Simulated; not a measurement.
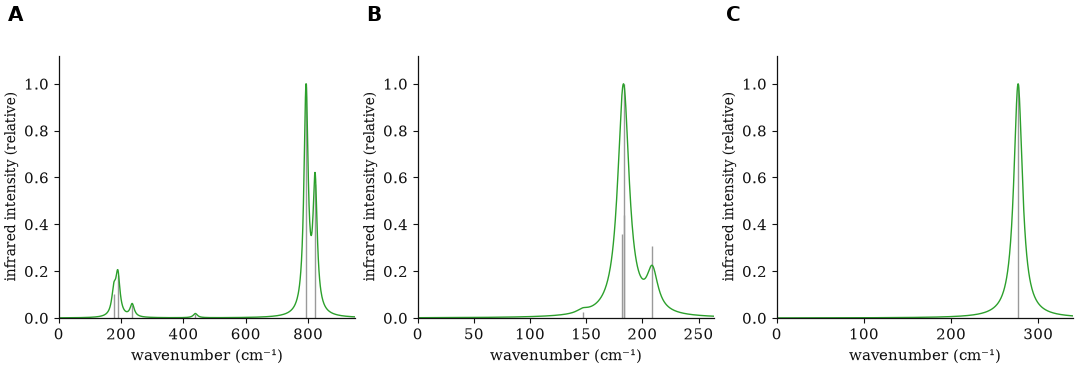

Each panel shows the infrared spectrum of the zone-centre phonons for one of these solids: CeO₂, Fm-3m (No. 225), 13.1 Å³/atom; LuVO₄, I4_1/amd (No. 141), 12.6 Å³/atom; ZnCdSe₂, P3m1 (No. 156), 25.2 Å³/atom.

Method: perturbation theory at the zone centre of a relaxed insulator, optical modes (intensities summed over a level), dielectric tensors and Born charges, a negative frequency is imaginary, spin-unpolarised plane waves. Level: PBEsol.

> Which panel belongs to which solid?

A is LuVO₄ (strongest line at 793.3, highest clear line at 822.3 cm⁻¹); B is ZnCdSe₂ (strongest line at 183.6, highest clear line at 208.9 cm⁻¹); C is CeO₂ (strongest line at 276.9, highest clear line at 276.9 cm⁻¹).

For ZnCdSe₂, limits of the calculation: response not fully shown to be converged on the k mesh.

Time and hardware: 3 timed runs behind this (PBEsol phonon) needed 5.5 s to 4.5 min of wall time each, on 2 to 4 threads of AMD EPYC 9R45 (Zen 5) or Arm Neoverse V2. The hosts were shared, so the times are rough. The program was a development build.
